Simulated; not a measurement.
## Geometry relaxation, with input and output: CdTe (part 1 of 3)

CdTe (slab, 12 atoms in the cell), computed with DFT PBE, scalar-relativistic, plane waves, PAW, no spin polarisation.

The structure derives from an entry of the Crystallography Open Database. The input holds or restrains some coordinates. It belongs to a series of runs on one base structure; here: clean slab, lower planes held. Figures and captions count atoms from 1; the log counts them from 0 in places.

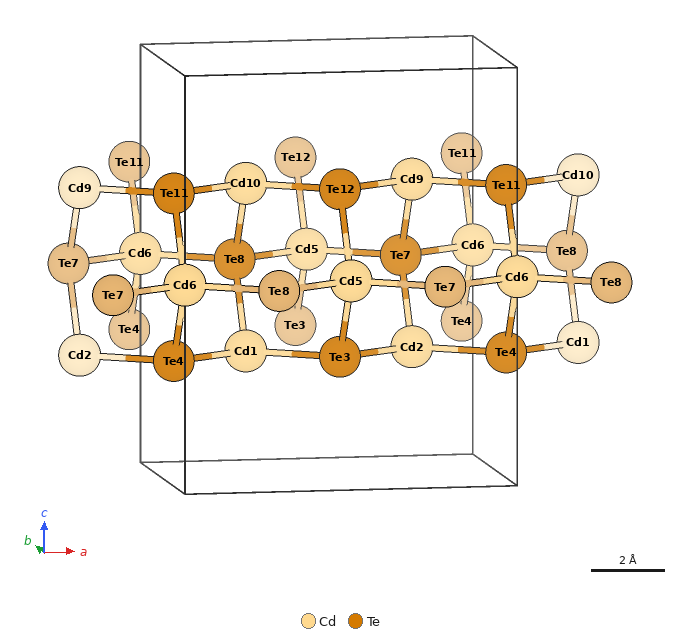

Figure 1. The structure as given in the input (ball-and-stick view of the cell of the calculation, with the vacuum cut short, seen slightly off an axis; neighbours outside the cell are drawn fainter; atoms are numbered from 1 in the order of the input). An atom can appear more than once, as a periodic image. Near neighbours in the periodic cell (some may lie outside the picture): Cd has 3 Te at 2.87 Å; Te has 3 Cd at 2.87 Å; Cd has 4 Te at 2.87 Å; Te has 4 Cd at 2.87 Å.

Key numbers:

```tsv
quantity	value
outcome	converged under the restraints of the input
electrons treated	216
free energy	−91409.7489 eV
vacuum level above the Fermi level, top face	4.72 eV
vacuum level above the Fermi level, bottom face	4.38 eV
Fermi energy	−0.573 eV
gap on the k-point mesh	1.14 eV
final volume	1280.62 Å³
vacuum level above the Fermi level (upper face)	4.72 eV
largest force (length of the vector) at the end, held atoms and coordinates included	0.788 eV/Å
hardware	4 threads of Intel Xeon (Sapphire Rapids), 16 GiB of memory available, shared host
wall time	81 s (CPU time 4.3 min)
peak memory	2.6 GiB
```

Warnings of the run: the exchange-correlation potential is rough where the density is thin.

Input:
```yaml
crystal:
  lattice:
    - [9.3583791606, 0.0, 0.0]
    - [0.0, 6.6173733654, 0.0]
    - [0.0, 0.0, 20.6791895803]
  atoms:
    - { symbol: Cd, position: [0.25, 0.5, 0.3868623559] }
    - { symbol: Cd, position: [0.75, 0.5, 0.3868623559] }
    - { symbol: Te, position: [0.5, 0.25, 0.3868623559] }
    - { symbol: Te, position: [0.0, 0.25, 0.3868623559] }
    - { symbol: Cd, position: [0.5, 0.0, 0.5] }
    - { symbol: Cd, position: [0.0, 0.0, 0.5] }
    - { symbol: Te, position: [0.75, 0.75, 0.5] }
    - { symbol: Te, position: [0.25, 0.75, 0.5] }
    - { symbol: Cd, position: [0.75, 0.5, 0.6131376441] }
    - { symbol: Cd, position: [0.25, 0.5, 0.6131376441] }
    - { symbol: Te, position: [0.0, 0.25, 0.6131376441] }
    - { symbol: Te, position: [0.5, 0.25, 0.6131376441] }
basis:
  ecutwfc: 420
kpoints:
  mp_grid: { grid: [2, 3, 1] }
hamiltonian:
  xc: pbe
scf:
  occupations: { method: gaussian, width: 0.05 }
output:
  forces: true
  eigenvalues: true
  write_density: true
  write_potential: true
  elf: true
  volumetric_format: npy
relax:
  adjacent_minimum: "off"
  f_tol: 0.03
  max_steps: 70
  constraints: [{ sites: [0, 1, 2, 3] }]
efield:
  axis: 3
  dipole_correction: true
  ramp_width: 0.04
```

Launched with:
```bash
dft run input.yaml --threads 4 --pin off --max-ram 12288MiB --backend cpu --events-out ev --progress --plain --runs-dir out
```

The program's output:
```
Engine: dft, x86_64-unknown-linux-gnu
Pseudopotentials: kind: paw
Pseudopotential: Cd, paw, valence charge 20, recommended cutoff 420 eV (normal), Cd.paw
Pseudopotential: Te, paw, valence charge 16, recommended cutoff 420 eV (normal), Te.paw
Functional definition: PBE
  parameter kappa = 0.804
  parameter beta = 0.06672455060314922
  exchange = pbe_x(kappa = kappa, mu = beta*pi^2/3)
  correlation = pbe_c(beta = beta)
Crystal: 12 atoms, lattice volume = 1280.619 Å³
Basis set: ecut = 420 eV, 24989 PW (Γ), exchange–correlation on 128×90×288 points (8 copies of the dense FFT grid, shifted against one another)
Bands: 130, of which v1, the nominal top of the filled ones, is band 108 counted from 1 (107 counted from 0)
Symmetry: 4 space group operations
k-points: 4 of 6 (time reversal used)
Non-local potential: Cd, projectors of the file, l = 0: 3, l = 1: 2, l = 2: 2, l = 3: 1
Non-local potential: Te, projectors of the file, l = 0: 2, l = 1: 2, l = 2: 2, l = 3: 2
PAW form: soft (Blöchl's): semilocal exchange-correlation on the pseudo side does not see the compensation charge
PAW one-centre angular grid: Cd, 590 points (default); XC on 64 Gauss nodes
PAW one-centre angular grid: Te, 590 points (default); XC on 64 Gauss nodes
Initial density: superposition of atomic densities (neutral atoms: chi_scale 0, normalization atom), corrected by the library's trained network
Initial wavefunctions: pseudopotential atomic-orbital guess
Functional: x = pbe(κ = 0.804, μ = 0.2195149727645171), c = pbe(β = 0.06672455060314922)
SCF iter   1: F=—  HF=-91408.621576 eV  |F-HF|=—  |Δ(HF+E_count)|=         —  Δρ=8.56e-4  dr2=4.58e-2  ethr=1.77e-3  p=0.000 e·Å  D=3.39e-14 V/Å  ΔV_dip=-0.00 eV  dr2_dipole=2.93e-8  V_vac-E_F(+/−)=4.60/4.60 eV  ⟨swp⟩=8.8  Hψ=2341  notcnv=0  defer=26
efield: sawtooth ramp at fractional position 0.9800 (placed from the atoms, in the widest stretch of the axis that holds none; the zero of the levels goes with the place), width 0.0400; the density the first Hamiltonian is built on has a dipole p = 0.000 e·Å; the dipole correction subtracts the counter field D = 3.39e-14 V/Å, which shifts the + side's vacuum level by -0.00 eV against the − side's; the planar-averaged density in the ramp window peaks in size at 5.5e-6 e/Å³
preconditioner: auto → Resta (q_TF=auto, 2.028 Å⁻¹)  ε∞=2.1  [insulator: Δε(μ)=0.761 eV  Ē_g=10.297 eV  σ=0.050 eV  W_gap=1.00  n_scr=170 (ndim 8)  ℏωp=10.8 eV  f_vac=0.641  D(μ)=0.00/eV (n_scr^D=0)  ε∞_Penn≈2.1  vacuum switching on, ρ_ref=7.7e-3 e/Å³]
SCF iter   2: F=—  HF=-91408.620472 eV  |F-HF|=—  |Δ(HF+E_count)|=   1.10e-3  Δρ=4.11e-4  dr2=3.67e-3  ethr=2.12e-5  p=-0.000 e·Å  D=-2.44e-5 V/Å  ΔV_dip=0.00 eV  dr2_dipole=9.10e-8  V_vac-E_F(+/−)=4.66/4.66 eV  ⟨swp⟩=3.0  Hψ=884  notcnv=0  defer=70
SCF iter   3: F=—  HF=-91408.621572 eV  |F-HF|=—  |Δ(HF+E_count)|=   1.10e-3  Δρ=1.97e-4  dr2=7.56e-4  ethr=1.70e-6  p=0.000 e·Å  D=1.66e-5 V/Å  ΔV_dip=-0.00 eV  dr2_dipole=7.44e-8  V_vac-E_F(+/−)=4.64/4.64 eV  ⟨swp⟩=2.0  Hψ=641  notcnv=0  defer=70
SCF iter   4: F=—  HF=-91408.622426 eV  |F-HF|=—  |Δ(HF+E_count)|=   8.54e-4  Δρ=7.54e-5  dr2=1.43e-4  ethr=3.50e-7  p=-0.000 e·Å  D=-6.07e-5 V/Å  ΔV_dip=0.00 eV  dr2_dipole=8.08e-7  V_vac-E_F(+/−)=4.64/4.64 eV  ⟨swp⟩=2.0  Hψ=658  notcnv=0  defer=70
SCF iter   5: F=—  HF=-91408.622552 eV  |F-HF|=—  |Δ(HF+E_count)|=   1.25e-4  Δρ=2.27e-5  dr2=1.43e-5  ethr=6.64e-8  p=0.001 e·Å  D=8.70e-5 V/Å  ΔV_dip=-0.00 eV  dr2_dipole=1.70e-6  V_vac-E_F(+/−)=4.64/4.64 eV  ⟨swp⟩=2.0  Hψ=630  notcnv=0  defer=70
SCF iter   6: F=-91408.622555 eV  HF=-91408.622563 eV  |F-HF|=8.00e-6  |Δ(HF+E_count)|=   1.14e-5  Δρ=9.22e-6  dr2=7.91e-6  ethr=6.62e-9  p=-0.001 e·Å  D=-1.17e-4 V/Å  ΔV_dip=0.00 eV  dr2_dipole=2.97e-6  V_vac-E_F(+/−)=4.64/4.63 eV  ⟨swp⟩=25.5  Hψ=5470  notcnv=0
SCF 1 converged in 6 iterations: F = -91408.622555 eV  dr2 = 7.91e-6
  greatest PAW one-centre occupation: 1.000 electrons in one spin orbital (limit 2), on the Cd atom at site 5 (counted from 0), in its partial waves of l = 0
relax step   1: F+E_penalty+E_count = -91408.62255536 eV  Δ(F+E_penalty+E_count) = +0.000e0 eV  max|allowed force component| = 8.235e-1 eV/Å  Δτ_max = 0.0000 Å  (6 SCF iters, dr2 threshold 2.25e-5 eV, accepted)
Initial density: handed on by an earlier stage of this run
Initial wavefunctions: those handed on with the density
iter 1 solved again at ethr=5.29e-5 eV; its pass at ethr=3.10e-3 eV (dr2=1.14e-1 eV) is discarded
SCF iter   1: F=—  HF=-91409.247276 eV  |F-HF|=—  |Δ(HF+E_count)|=         —  Δρ=2.27e-3  dr2=1.10e-1  ethr=5.29e-5  p=-0.001 e·Å  D=-1.18e-4 V/Å  ΔV_dip=0.00 eV  dr2_dipole=1.55e-3  V_vac-E_F(+/−)=4.58/4.58 eV  ⟨swp⟩=2.0  Hψ=1889  notcnv=0  defer=63
efield: sawtooth ramp at fractional position 0.9800 (handed on by an earlier solve), width 0.0400; the density the first Hamiltonian is built on has a dipole p = -0.001 e·Å; the dipole correction subtracts the counter field D = -1.18e-4 V/Å, which shifts the + side's vacuum level by +0.00 eV against the − side's; the planar-averaged density in the ramp window peaks in size at 1.9e-6 e/Å³
preconditioner: auto → Resta (q_TF=auto, 2.028 Å⁻¹)  ε∞=2.1  [insulator: Δε(μ)=0.958 eV  Ē_g=10.323 eV  σ=0.050 eV  W_gap=1.00  n_scr=170 (ndim 8)  ℏωp=10.8 eV  f_vac=0.642  D(μ)=0.00/eV (n_scr^D=0)  ε∞_Penn≈2.1  vacuum switching on, ρ_ref=7.7e-3 e/Å³]
SCF iter   2: F=—  HF=-91409.227717 eV  |F-HF|=—  |Δ(HF+E_count)|=   1.96e-2  Δρ=1.19e-3  dr2=1.57e-2  ethr=5.08e-5  p=-0.044 e·Å  D=-6.23e-3 V/Å  ΔV_dip=0.13 eV  dr2_dipole=6.38e-7  V_vac-E_F(+/−)=4.68/4.55 eV  ⟨swp⟩=2.0  Hψ=659  notcnv=0  defer=63
SCF iter   3: F=—  HF=-91409.228065 eV  |F-HF|=—  |Δ(HF+E_count)|=   3.48e-4  Δρ=3.84e-4  dr2=3.05e-3  ethr=7.28e-6  p=-0.044 e·Å  D=-6.16e-3 V/Å  ΔV_dip=0.13 eV  dr2_dipole=6.68e-4  V_vac-E_F(+/−)=4.68/4.55 eV  ⟨swp⟩=2.0  Hψ=659  notcnv=0  defer=63
SCF iter   4: F=—  HF=-91409.228485 eV  |F-HF|=—  |Δ(HF+E_count)|=   4.20e-4  Δρ=1.46e-4  dr2=2.39e-3  ethr=1.41e-6  p=-0.077 e·Å  D=-1.08e-2 V/Å  ΔV_dip=0.22 eV  dr2_dipole=9.11e-4  V_vac-E_F(+/−)=4.73/4.51 eV  ⟨swp⟩=2.0  Hψ=656  notcnv=0  defer=67
SCF iter   5: F=—  HF=-91409.228110 eV  |F-HF|=—  |Δ(HF+E_count)|=   3.75e-4  Δρ=6.28e-5  dr2=6.14e-5  ethr=1.10e-6  p=-0.061 e·Å  D=-8.58e-3 V/Å  ΔV_dip=0.18 eV  dr2_dipole=8.65e-6  V_vac-E_F(+/−)=4.71/4.53 eV  ⟨swp⟩=2.0  Hψ=539  notcnv=0  defer=69
SCF iter   6: F=-91409.228139 eV  HF=-91409.228137 eV  |F-HF|=1.53e-6  |Δ(HF+E_count)|=   2.72e-5  Δρ=2.16e-5  dr2=6.51e-6  ethr=1.96e-8  p=-0.063 e·Å  D=-8.86e-3 V/Å  ΔV_dip=0.18 eV  dr2_dipole=3.47e-8  V_vac-E_F(+/−)=4.71/4.53 eV  ⟨swp⟩=20.8  Hψ=5248  notcnv=0
SCF 2 converged in 6 iterations: F = -91409.228139 eV  dr2 = 6.51e-6
relax step   2: F+E_penalty+E_count = -91409.22813861 eV  Δ(F+E_penalty+E_count) = -6.056e-1 eV  max|allowed force component| = 5.621e-1 eV/Å  Δτ_max = 0.1949 Å  (6 SCF iters, dr2 threshold 4.24e-5 eV, accepted)
SCF iter   1: F=—  HF=-91409.556616 eV  |F-HF|=—  |Δ(HF+E_count)|=         —  Δρ=1.91e-3  dr2=7.02e-2  ethr=4.10e-4  p=-0.063 e·Å  D=-8.86e-3 V/Å  ΔV_dip=0.18 eV  dr2_dipole=4.33e-4  V_vac-E_F(+/−)=4.66/4.47 eV  ⟨swp⟩=5.5  Hψ=1281  notcnv=0  defer=60
efield: sawtooth ramp at fractional position 0.9800 (handed on by an earlier solve), width 0.0400; the density the first Hamiltonian is built on has a dipole p = -0.063 e·Å; the dipole correction subtracts the counter field D = -8.86e-3 V/Å, which shifts the + side's vacuum level by +0.18 eV against the − side's; the planar-averaged density in the ramp window peaks in size at 1.1e-6 e/Å³
preconditioner: auto → Resta (q_TF=auto, 2.028 Å⁻¹)  ε∞=2.1  [insulator: Δε(μ)=1.049 eV  Ē_g=10.331 eV  σ=0.050 eV  W_gap=1.00  n_scr=170 (ndim 8)  ℏωp=10.8 eV  f_vac=0.644  D(μ)=0.00/eV (n_scr^D=0)  ε∞_Penn≈2.1  vacuum switching on, ρ_ref=7.7e-3 e/Å³]
SCF iter   2: F=—  HF=-91409.547080 eV  |F-HF|=—  |Δ(HF+E_count)|=   9.54e-3  Δρ=1.03e-3  dr2=1.12e-2  ethr=3.25e-5  p=-0.085 e·Å  D=-1.21e-2 V/Å  ΔV_dip=0.25 eV  dr2_dipole=5.38e-5  V_vac-E_F(+/−)=4.72/4.47 eV  ⟨swp⟩=2.0  Hψ=794  notcnv=0  defer=65
SCF iter   3: F=—  HF=-91409.548067 eV  |F-HF|=—  |Δ(HF+E_count)|=   9.87e-4  Δρ=3.05e-4  dr2=1.54e-3  ethr=5.20e-6  p=-0.096 e·Å  D=-1.36e-2 V/Å  ΔV_dip=0.28 eV  dr2_dipole=2.01e-5  V_vac-E_F(+/−)=4.73/4.45 eV  ⟨swp⟩=2.0  Hψ=666  notcnv=0  defer=65
SCF iter   4: F=—  HF=-91409.548250 eV  |F-HF|=—  |Δ(HF+E_count)|=   1.83e-4  Δρ=6.98e-5  dr2=1.60e-4  ethr=7.12e-7  p=-0.103 e·Å  D=-1.46e-2 V/Å  ΔV_dip=0.30 eV  dr2_dipole=1.19e-5  V_vac-E_F(+/−)=4.75/4.45 eV  ⟨swp⟩=2.5  Hψ=743  notcnv=0  defer=65
SCF iter   5: F=—  HF=-91409.548264 eV  |F-HF|=—  |Δ(HF+E_count)|=   1.44e-5  Δρ=3.25e-5  dr2=5.26e-5  ethr=7.39e-8  p=-0.100 e·Å  D=-1.41e-2 V/Å  ΔV_dip=0.29 eV  dr2_dipole=1.71e-5  V_vac-E_F(+/−)=4.74/4.45 eV  ⟨swp⟩=2.0  Hψ=663  notcnv=0  defer=65
SCF iter   6: F=-91409.548257 eV  HF=-91409.548264 eV  |F-HF|=6.83e-6  |Δ(HF+E_count)|=   5.95e-7  Δρ=1.58e-5  dr2=9.61e-6  ethr=9.14e-9  p=-0.103 e·Å  D=-1.46e-2 V/Å  ΔV_dip=0.30 eV  dr2_dipole=2.13e-6  V_vac-E_F(+/−)=4.75/4.45 eV  ⟨swp⟩=19.5  Hψ=5022  notcnv=0
SCF 3 converged in 6 iterations: F = -91409.548257 eV  dr2 = 9.61e-6
  greatest PAW one-centre occupation: 1.000 electrons in one spin orbital (limit 2), on the Cd atom at site 9 (counted from 0), in its partial waves of l = 0
relax step   3: F+E_penalty+E_count = -91409.54825680 eV  Δ(F+E_penalty+E_count) = -3.201e-1 eV  max|allowed force component| = 3.816e-1 eV/Å  Δτ_max = 0.1989 Å  (6 SCF iters, dr2 threshold 1.97e-5 eV, accepted)
SCF iter   1: F=—  HF=-91409.708366 eV  |F-HF|=—  |Δ(HF+E_count)|=         —  Δρ=1.81e-3  dr2=5.55e-2  ethr=2.96e-4  p=-0.103 e·Å  D=-1.46e-2 V/Å  ΔV_dip=0.30 eV  dr2_dipole=8.92e-5  V_vac-E_F(+/−)=4.70/4.40 eV  ⟨swp⟩=6.0  Hψ=1268  notcnv=0  defer=51
efield: sawtooth ramp at fractional position 0.9800 (handed on by an earlier solve), width 0.0400; the density the first Hamiltonian is built on has a dipole p = -0.103 e·Å; the dipole correction subtracts the counter field D = -1.46e-2 V/Å, which shifts the + side's vacuum level by +0.30 eV against the − side's; the planar-averaged density in the ramp window peaks in size at 1.1e-6 e/Å³
preconditioner: auto → Resta (q_TF=auto, 2.028 Å⁻¹)  ε∞=2.1  [insulator: Δε(μ)=1.095 eV  Ē_g=10.337 eV  σ=0.050 eV  W_gap=1.00  n_scr=170 (ndim 8)  ℏωp=10.8 eV  f_vac=0.646  D(μ)=0.00/eV (n_scr^D=0)  ε∞_Penn≈2.1  vacuum switching on, ρ_ref=7.7e-3 e/Å³]
SCF iter   2: F=—  HF=-91409.703037 eV  |F-HF|=—  |Δ(HF+E_count)|=   5.33e-3  Δρ=9.69e-4  dr2=1.01e-2  ethr=2.57e-5  p=-0.095 e·Å  D=-1.34e-2 V/Å  ΔV_dip=0.28 eV  dr2_dipole=6.78e-4  V_vac-E_F(+/−)=4.71/4.43 eV  ⟨swp⟩=2.0  Hψ=752  notcnv=0  defer=58
SCF iter   3: F=—  HF=-91409.704894 eV  |F-HF|=—  |Δ(HF+E_count)|=   1.86e-3  Δρ=3.85e-4  dr2=6.22e-3  ethr=4.66e-6  p=-0.136 e·Å  D=-1.92e-2 V/Å  ΔV_dip=0.40 eV  dr2_dipole=1.81e-3  V_vac-E_F(+/−)=4.76/4.36 eV  ⟨swp⟩=2.0  Hψ=670  notcnv=0  defer=58
SCF iter   4: F=—  HF=-91409.704436 eV  |F-HF|=—  |Δ(HF+E_count)|=   4.58e-4  Δρ=1.51e-4  dr2=1.06e-3  ethr=2.88e-6  p=-0.105 e·Å  D=-1.49e-2 V/Å  ΔV_dip=0.31 eV  dr2_dipole=3.76e-4  V_vac-E_F(+/−)=4.71/4.41 eV  ⟨swp⟩=2.0  Hψ=542  notcnv=0  defer=58
SCF iter   5: F=-91409.704378 eV  HF=-91409.704366 eV  |F-HF|=1.20e-5  |Δ(HF+E_count)|=   7.00e-5  Δρ=5.01e-5  dr2=4.37e-5  ethr=3.11e-8  p=-0.116 e·Å  D=-1.64e-2 V/Å  ΔV_dip=0.34 eV  dr2_dipole=1.01e-6  V_vac-E_F(+/−)=4.74/4.40 eV  ⟨swp⟩=18.5  Hψ=4984  notcnv=0
SCF 4 converged in 5 iterations: F = -91409.704378 eV  dr2 = 4.37e-5
relax step   4: F+E_penalty+E_count = -91409.70437798 eV  Δ(F+E_penalty+E_count) = -1.561e-1 eV  max|allowed force component| = 1.363e-1 eV/Å  Δτ_max = 0.1971 Å  (5 SCF iters, dr2 threshold 6.71e-5 eV, accepted)
```
